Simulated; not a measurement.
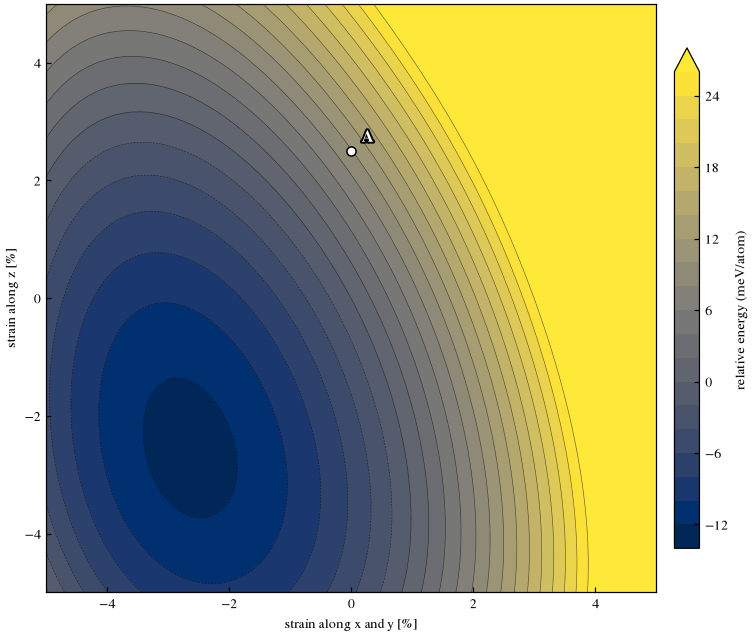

Na3ClO (Pm-3m, No. 221; 5 atoms in the cell). The cell is strained homogeneously, by one strain along x and y and another along z, with fractional coordinates fixed (x, y and z along the cube axes). The first coordinate is: strain along x and y; the second: strain along z. The scan uses a 5 × 5 grid. All energies are given in meV/atom relative to the unstrained cell. The reference cell is the one listed in the database, not relaxed at this level. The calculation used DFT LDA, scalar-relativistic, plane waves, PAW. Settings: cutoff 420 eV, k-mesh 6×6×6, gaussian smearing 0.05 eV, no spin polarisation.

In the figure: filled contours, one colour for all values above the top of the scale, the point A. Between grid points the surface is interpolated.

Question: Which way does the force act at A, and how strong is it?

Answer: A, at strain along x and y = 0.0 %, strain along z = 2.5 %, is not a stationary point. The computed force is 6.9 meV/atom for each 1 % towards smaller values of strain along x and y and 4.7 meV/atom for each 1 % towards smaller values of strain along z.
